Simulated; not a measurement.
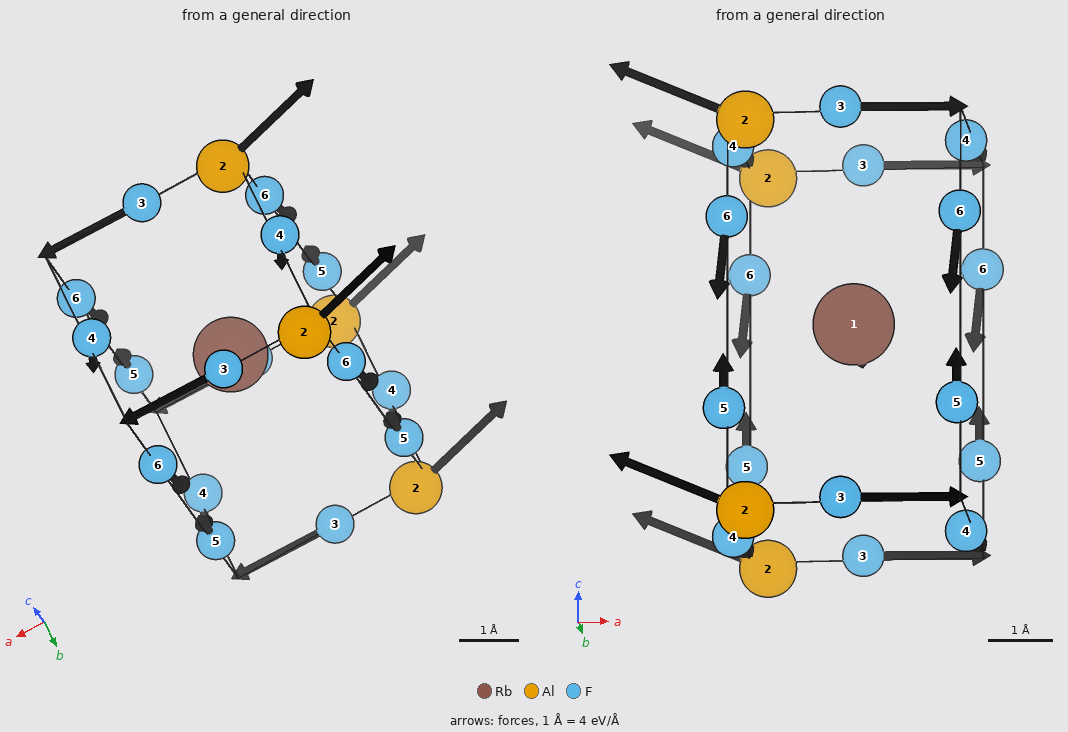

Spheres-only representation of a periodic structure, projected from two general directions. Thin lines show the simulation cell, with boundary atoms drawn in all their periodic places. The arrows are the computed forces on the atoms.

System: RbAlF4. Setup: DFT LDA, scalar-relativistic, plane waves, PAW; an energy cutoff of 420 eV, k-point mesh 6×6×4, Gaussian smearing of 0.05 eV, no spin polarisation.

Question: Could this be the end point of a relaxation?

Answer: No. The atoms still feel forces of up to about 7.6 eV/Å, far above a usual threshold of 0.01 to 0.03 eV/Å.

The starting point was a structure as deposited in the Crystallography Open Database. The cell was then strained or its atoms displaced on purpose. It went into a calculation with the program.

The LDA single point behind this (6 atoms in its input) took 11 s of wall time on 2 threads (processor not recorded). The program was a development build.
